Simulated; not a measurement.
Nudged elastic band of Hf7S16 (charge −4) (part 3 of 3)

Continued. System: Hf7S16 (defect cell, 23 atoms in the cell, total charge −4). Method: DFT PBE+D3(BJ), scalar-relativistic, plane waves, PAW; cutoff 420 eV, 4×4×4 k-mesh, Gaussian smearing of 0.05 eV. The structure derives from a Materials Project entry. The run did not end well. It belongs to a series of runs on one base structure; here: band between the two ends.

Geometry of the input (Å; fractional positions):
```
-5.4095  3.1232  5.7701
5.4095  -3.1232  5.7701
3.6063  6.2464  -5.7701
Hf 0.0000  0.0000  0.0000
Hf 0.3817  0.8657  0.2441
Hf 0.8624  0.3784  0.2441
Hf 0.7437  0.7437  0.4874
Hf 0.2563  0.2563  0.5126
Hf 0.1376  0.6216  0.7559
Hf 0.6183  0.1343  0.7559
S  0.4161  0.5931  0.2619
S  0.9195  0.0830  0.2496
S  0.2910  0.9584  0.5010
S  0.7901  0.4575  0.4990
S  0.6698  0.8333  0.7504
S  0.1541  0.3311  0.7381
S  0.0397  0.7073  0.0000
S  0.5478  0.1997  0.0000
S  0.3302  0.1667  0.2496
S  0.8459  0.6689  0.2619
S  0.2099  0.5425  0.5010
S  0.7090  0.0416  0.4990
S  0.5839  0.4069  0.7381
S  0.0805  0.9170  0.7504
S  0.9603  0.2927  0.0000
S  0.4522  0.8003  0.0000
```

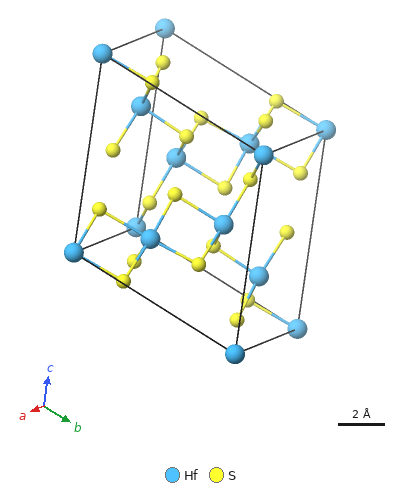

**Figure 1.** The input geometry (ball-and-stick view of the cell of the calculation, seen slightly off an axis).

Output, continued:
```
  k-point 35: bands = ["-53.5151", "-53.4446", "-53.3622", "-53.3539", "-53.3318", "-53.3027", "-53.2939", "-22.2729", "-22.2565", "-22.2318", "-22.2175", "-22.1761", "-22.1469", "-22.1180", "-22.1051", "-22.0823", "-22.0695", "-22.0501", "-22.0407", "-22.0318", "-22.0231", "-22.0018", "-21.9943", "-21.9833", "-21.9560", "-21.9466", "-21.9436", "-21.9099", "-4.4327", "-3.9248", "-3.8581", "-3.7922", "-3.7291", "-3.6815", "-3.5524", "-3.5283", "-3.5041", "-3.4650", "-3.4307", "-3.4274",
      "-3.4223", "-3.4210", "-3.4183", "-3.4098", "-3.3999", "-3.3963", "-3.3575", "-3.3542", "-3.3415", "-3.3381", "-3.3267", "-3.3108", "-3.2992", "-3.2846", "-3.2768", "-3.2739", "-3.2707", "-3.2678", "-3.2647", "-3.2617", "-3.2611", "-3.2593", "-3.2553", "-3.2483", "-3.2432", "-3.2418", "-3.2350", "-3.2305", "-3.2300", "-3.2278", "-3.2211", "-3.2190", "-3.2167", "-3.2124", "-3.2115", "-3.2095", "-3.2055", "-3.2014", "-3.1989", "-3.1930",
      "-3.1923", "-3.1410", "-3.1175", "-3.0769", "-3.0190", "-2.9700", "-2.9261", "-2.8288", "-2.7359", "-2.5906", "-2.5712", "-2.5153", "-2.3935", "3.5632", "4.1760", "4.2580", "4.3113", "4.3840", "4.5775", "4.6574", "4.7579", "4.7951", "4.8292", "5.0159", "5.0294", "5.1349", "5.2141", "5.2914", "5.3474", "5.3761", "5.4715", "5.6091", "5.7772", "5.7954", "5.8380", "5.9376", "5.9740", "6.0165", "6.1432", "6.2062",
      "6.3105", "6.3917", "6.4415", "6.5339", "6.5977", "6.7156", "6.7735", "6.8608", "6.9862", "7.0730", "7.3405", "7.4420", "7.5536", "7.6936", "7.7693", "7.8601", "8.0243", "8.1481", "8.2986", "8.3338", "8.5204", "9.8938", "10.0851", "10.5008", "10.5491", "10.7420", "10.8803", "11.0104", "11.0834", "11.2110", "11.3001", "11.5020", "11.5605", "11.8250", "11.9352", "12.1094", "12.2068", "12.2911", "12.5578", "12.5908",
      "12.6701", "12.7957", "12.9222", "13.3080", "13.6144", "13.8370", "13.9270", "14.1013", "14.1716", "14.2833"]
End of that report.
this run last wrote the band of iteration 3 to [file]
Error: SIGTERM received: cancelled by the caller after 1 completed SCF iterations
```

The last band as extended XYZ (Å, eV, eV/Å):
```
23
Lattice="-5.4095 3.1232 5.7701 5.4095 -3.1232 5.7701 3.6063 6.2464 -5.7701" Properties=species:S:1:pos:R:3:forces:R:3 image=0 energy=-124485.10107
Hf    0.0000    0.0000    0.0000    0.0000   0.0000   0.0000
Hf    3.4985    0.0127    5.7891   -0.0007   0.0008  -0.0043
Hf   -1.7382    3.0362    5.7511    0.0010  -0.0002   0.0043
Hf    1.7578    3.0446    5.7701    0.0011   0.0019   0.0000
Hf    1.8485    3.2017    0.0000   -0.0011  -0.0019   0.0000
Hf    5.3446    3.2102    0.0190   -0.0010   0.0002  -0.0043
Hf    0.1078    6.2336   -0.0190    0.0007  -0.0008   0.0043
S     1.9021    1.0834    4.3115   -0.0001  -0.0008   0.0010
S    -3.6247    4.1719    4.3436   -0.0045   0.0001   0.0002
S     5.4169    1.0448    4.3188   -0.0045  -0.0005  -0.0020
S     0.0005    4.1560    4.3188   -0.0018   0.0042  -0.0020
S     3.5905    4.1763    4.3436   -0.0024   0.0039   0.0002
S     3.6191    4.0574   -1.4586    0.0006   0.0005   0.0010
S     3.6111   -2.0849    4.3105   -0.0020   0.0011   0.0000
S    -1.8832    1.0873    4.3131    0.0009  -0.0005  -0.0016
S     0.0158    2.0701    1.4265    0.0024  -0.0039  -0.0002
S    -0.0128    2.1889    7.2287   -0.0006  -0.0005  -0.0010
S     3.6059    2.0904    1.4513    0.0018  -0.0042   0.0020
S    -1.8106    5.2016    1.4513    0.0045   0.0005   0.0020
S     1.7043    5.1630    1.4586    0.0001   0.0008  -0.0010
S     7.2310    2.0745    1.4265    0.0045  -0.0001  -0.0002
S    -3.6111    2.0849    7.2297    0.0020  -0.0011   0.0000
S     1.8832   -1.0873    7.2271   -0.0009   0.0005   0.0016
23
Lattice="-5.4095 3.1232 5.7701 5.4095 -3.1232 5.7701 3.6063 6.2464 -5.7701" Properties=species:S:1:pos:R:3:forces:R:3 image=1 energy=-124484.35863
Hf    0.0366    0.0830    0.0185    0.0231  -0.0768   0.0110
Hf    3.0240    0.0231    5.8352    1.4693  -0.1713  -0.2004
Hf   -1.7292    2.9769    5.7385    0.1327  -0.0082   0.1496
Hf    1.7951    3.1384    5.7240   -0.3384   0.0578  -0.1345
Hf    1.8403    3.1913    0.0225    0.0499   0.1105  -0.0528
Hf    5.3284    3.1616    0.0388   -0.2337  -0.0044   0.1077
Hf    0.0800    6.1847   -0.0652    0.1097   0.0288  -0.1073
S     1.7484    1.1559    4.1743    0.2643  -0.0763   0.5067
S    -3.5750    4.1702    4.3293   -0.1651   0.0145   0.0936
S     5.4233    1.0057    4.3551   -0.3838  -0.0553  -0.0566
S     0.0004    4.1853    4.3185   -0.0903   0.0357  -0.1972
S     3.6136    4.2398    4.3023   -0.1219  -0.1531   0.2276
S     3.6529    4.1270   -1.4066   -0.1858  -0.2904   0.0085
S     3.5616   -1.9679    4.4156    0.0630  -0.2883  -0.2629
S    -1.8728    1.0536    4.2870   -0.0669  -0.0085   0.0980
S     0.0357    2.0691    1.4368   -0.4116   0.1344  -0.0036
S     0.0664    2.1287    7.1494   -0.2756   0.1444   0.1061
S     3.6433    2.0242    1.4552   -0.2635   0.0686   0.0128
S    -1.8846    5.1432    1.3926    0.2767   0.3326   0.2668
S     1.6960    5.1716    1.4467   -0.0951  -0.0130   0.0656
S     7.2716    2.0844    1.4162   -0.0257  -0.0129   0.0855
S    -3.5903    2.0393    7.2127   -0.0538   0.1507  -0.0747
S     1.6905   -1.1716    7.4139    0.3224   0.0805  -0.6496
23
Lattice="-5.4095 3.1232 5.7701 5.4095 -3.1232 5.7701 3.6063 6.2464 -5.7701" Properties=species:S:1:pos:R:3:forces:R:3 image=2 energy=-124482.61368
Hf    0.0285    0.1337    0.0338    0.1068  -0.0530  -0.1153
Hf    2.4286    0.0938    5.9081    2.9381  -0.6109  -0.6031
Hf   -1.7468    2.9536    5.7351    0.0255   0.0670   0.3276
Hf    1.8253    3.2083    5.6788   -0.5896   0.1734  -0.1754
Hf    1.8209    3.1851    0.0444    0.2060   0.0886  -0.1714
Hf    5.3506    3.1274    0.0315   -0.5871   0.2996  -0.0885
Hf    0.0601    6.1510   -0.0829    0.2639   0.0746  -0.1427
S     1.7380    1.1851    4.0946   -0.8825   1.3610  -1.5163
S    -3.5714    4.1697    4.3225   -0.1929  -0.0121   0.1531
S     5.5139    1.0294    4.3331   -0.2114  -0.0487  -0.2446
S    -0.0190    4.1893    4.3209   -0.0777  -0.0109  -0.3655
S     3.6123    4.2527    4.2841   -0.1585  -0.1707   0.3084
S     3.6593    4.1956   -1.3877    0.1764  -0.4381   0.2861
S     3.5280   -1.8698    4.4903   -0.1502   0.1902   0.1639
S    -1.8882    1.0636    4.2814   -0.0284  -0.1606  -0.0058
S     0.1166    2.0206    1.4763   -0.2419   0.2005   0.1232
S     0.0866    2.0644    7.1198    0.1564   0.0084  -0.1401
S     3.6766    1.9990    1.4455   -0.3809  -0.0725   0.0602
S    -1.9609    5.0496    1.3035    0.6547   0.5968   0.5802
S     1.6734    5.1587    1.4532   -0.1480   0.1359   0.2104
S     7.2600    2.0915    1.4106    0.1079  -0.1231   0.1916
S    -3.6015    2.0133    7.2046   -0.0133   0.1244  -0.1289
S     1.6642   -1.2484    7.5100   -0.9730  -1.6197   1.2929
23
Lattice="-5.4095 3.1232 5.7701 5.4095 -3.1232 5.7701 3.6063 6.2464 -5.7701" Properties=species:S:1:pos:R:3:forces:R:3 image=3 energy=-124481.82718
Hf   -0.0004    0.1399    0.0338   -0.3262   0.0249  -0.3873
Hf    1.8085    0.2738    6.0147   -0.3825   0.6774   0.5534
Hf   -1.8034    2.9459    5.7204   -0.1410   0.3374   0.3164
Hf    1.8431    3.2220    5.6487   -0.1100   1.1028  -0.7491
Hf    1.7876    3.1710    0.0671    0.2716   0.0192  -0.1370
Hf    5.3588    3.1392    0.0166   -0.1417   0.7231  -0.1849
Hf    0.0286    6.1242   -0.0796    0.1768   0.0867  -0.0674
S     1.8403    1.1869    4.0150   -0.0250   1.6864  -2.6417
S    -3.5866    4.1757    4.3104    0.0039  -0.0790   0.2472
S     5.5442    1.0223    4.3272   -0.0366  -0.0252  -0.3568
S    -0.0633    4.1787    4.3304    0.0217  -0.1436  -0.3606
S     3.6024    4.2464    4.2740    0.0222  -0.1736   0.2015
S     3.6909    4.3616   -1.2979    0.1339  -0.3031   0.3156
S     3.5400   -1.9053    4.4780   -0.0079  -0.1622   0.2541
S    -1.9247    1.0729    4.2901    0.0880  -0.3677  -0.1617
S     0.1333    1.9901    1.4890   -0.0173   0.2781   0.1948
S     0.1550    1.9810    7.0845   -0.1772  -0.4383  -0.1765
S     3.6817    1.9664    1.4371   -0.3160  -0.0474  -0.0616
S    -2.0099    5.0023    1.2527    0.6678   0.0601   0.2888
S     1.6425    5.1352    1.4574   -0.1315   0.2900   0.3948
S     7.2235    2.0896    1.4022    0.3385  -0.4125   0.2671
S    -3.6135    1.9925    7.2107    0.0982   0.0716  -0.1942
S     1.7752   -1.2948    7.5286   -0.0095  -3.2050   2.4449
23
Lattice="-5.4095 3.1232 5.7701 5.4095 -3.1232 5.7701 3.6063 6.2464 -5.7701" Properties=species:S:1:pos:R:3:forces:R:3 image=4 energy=-124482.62993
Hf   -0.0450    0.1400    0.0184   -0.2149   0.0236  -0.2799
Hf    1.1749    0.1130    5.8976   -2.9692  -0.3784  -0.3853
Hf   -1.8281    2.9671    5.7156   -0.2520   0.1277   0.0806
Hf    1.8645    3.1981    5.6696    0.6484   0.1602  -0.1295
Hf    1.7535    3.1657    0.0668   -0.1158  -0.0447   0.1239
Hf    5.3681    3.1295    0.0237    0.4441   0.1621  -0.0676
Hf   -0.0198    6.1218   -0.0579   -0.0495  -0.0599   0.1673
S     1.9273    1.1838    4.0938    0.8070   1.3088  -1.5489
S    -3.6029    4.1814    4.3091    0.0628  -0.0227   0.2019
S     5.5200    1.0151    4.3179    0.1065   0.0269  -0.2089
S    -0.0839    4.1883    4.3303    0.0898  -0.0758  -0.2176
S     3.5887    4.2312    4.2708    0.1206  -0.0390   0.0932
S     3.7026    4.4077   -1.2830    0.1346   0.1097   0.1865
S     3.5682   -2.0065    4.4287   -0.1025  -0.3401   0.0550
S    -1.9137    1.0592    4.2998    0.3072  -0.1653  -0.0365
S     0.1000    2.0129    1.4896    0.1230   0.1406   0.0544
S     0.1275    1.9702    7.0887   -0.4961   0.2541   0.3636
S     3.6499    1.9764    1.4400   -0.1031   0.1413  -0.1335
S    -1.9252    5.1490    1.3379   -0.1501   0.2463  -0.1948
S     1.6774    5.1498    1.4434    0.1321   0.2668   0.2978
S     7.1912    2.0901    1.4095    0.3274  -0.2833   0.3050
S    -3.6281    2.0195    7.1936    0.1961   0.0730  -0.0865
S     1.8857   -1.2458    7.5076    0.9535  -1.6318   1.3598
23
Lattice="-5.4095 3.1232 5.7701 5.4095 -3.1232 5.7701 3.6063 6.2464 -5.7701" Properties=species:S:1:pos:R:3:forces:R:3 image=5 energy=-124484.33803
Hf   -0.0627    0.1295    0.0140   -0.1859  -0.0073  -0.1141
Hf    0.5782    0.0318    5.8147   -1.4576  -0.2122  -0.1182
Hf   -1.8332    3.0293    5.7384   -0.0583   0.0451  -0.0025
Hf    1.8811    3.1229    5.7008    0.2584   0.0198  -0.1529
Hf    1.7273    3.1512    0.0551   -0.0709  -0.0140   0.1314
Hf    5.4093    3.1546    0.0188    0.3337  -0.0565   0.0613
Hf   -0.0408    6.1367   -0.0355   -0.0241  -0.0549   0.0944
S     1.9045    1.1502    4.1766   -0.3461  -0.0274   0.4876
S    -3.6137    4.1780    4.3044    0.0738  -0.0467   0.1448
S     5.5054    1.0242    4.3196    0.0921   0.1198  -0.0595
S    -0.0788    4.1939    4.3366    0.1109  -0.0744  -0.1072
S     3.5958    4.2121    4.2827    0.1346  -0.0825   0.0910
S     3.6570    4.3046   -1.3586   -0.0601  -0.3770  -0.2209
S     3.5625   -2.0969    4.3878    0.1772  -0.2000  -0.1166
S    -1.8319    1.0275    4.3433    0.4643  -0.0641   0.0658
S     0.0804    2.0376    1.4814    0.1207   0.0208  -0.0728
S     0.0665    2.0414    7.1615   -0.2436   0.2515   0.2623
S     3.6266    2.0003    1.4413   -0.0427   0.1669  -0.1249
S    -1.8829    5.2314    1.3750    0.3028   0.3368   0.0776
S     1.7717    5.1973    1.4211    0.3486   0.2135   0.1184
S     7.1914    2.0884    1.4250    0.2279  -0.1471   0.2265
S    -3.6281    2.0408    7.1883    0.1300   0.0721  -0.0357
S     1.8665   -1.1694    7.4191   -0.2857   0.1178  -0.6359
23
Lattice="-5.4095 3.1232 5.7701 5.4095 -3.1232 5.7701 3.6063 6.2464 -5.7701" Properties=species:S:1:pos:R:3:forces:R:3 image=6 energy=-124485.10107
Hf   -0.0650    0.0870    0.0190   -0.0010   0.0002  -0.0043
Hf    0.1078   -0.0127    5.7511    0.0007  -0.0008   0.0043
Hf   -1.8032    3.1232    5.7701    0.0000   0.0000   0.0000
Hf    1.8681    3.0362    5.7511    0.0010  -0.0002   0.0043
Hf    1.6953    3.1359    0.0190   -0.0007   0.0008  -0.0043
Hf    5.4549    3.2017    0.0000   -0.0011  -0.0019   0.0000
Hf   -0.0454    6.1678    0.0000    0.0011   0.0019   0.0000
S     1.7232    1.0873    4.3131    0.0009  -0.0005  -0.0016
S    -3.6016    4.1615    4.3105   -0.0020   0.0011   0.0000
S     5.5084    1.0834    4.3115   -0.0001  -0.0008   0.0010
S    -0.0183    4.1719    4.3436   -0.0045   0.0001   0.0002
S     3.6068    4.1560    4.3188   -0.0018   0.0042  -0.0020
S     3.6138    4.1680   -1.4513   -0.0045  -0.0005  -0.0020
S     3.6191   -2.1889    4.3115    0.0006   0.0005   0.0010
S    -1.8190    1.0531    4.3436   -0.0024   0.0039   0.0002
S     0.0800    2.0359    1.4570   -0.0009   0.0005   0.0016
S    -0.0048    2.0849    7.2297    0.0020  -0.0011   0.0000
S     3.6222    2.0701    1.4265    0.0024  -0.0039  -0.0002
S    -1.8160    5.3121    1.4586   -0.0006  -0.0005  -0.0010
S     1.7958    5.2016    1.4513    0.0045   0.0005   0.0020
S     7.2122    2.0904    1.4513    0.0018  -0.0042   0.0020
S    -3.5880    2.0745    7.1966    0.0045  -0.0001  -0.0002
S     1.7043   -1.0834    7.2287    0.0001   0.0008  -0.0010
```

Outcome:

| quantity | value |
| --- | --- |
| outcome | stopped at the time limit |
| highest image above the start (band not converged) | 3.274 eV |
| highest image above the end | 3.274 eV |
| hardware | 4 threads of an x86-64 CPU, shared host |
| wall time | 19 min (CPU time 76 min) |
| peak memory | 8.6 GiB |

What went wrong:

The run was cut off by its time limit, so the output is incomplete.
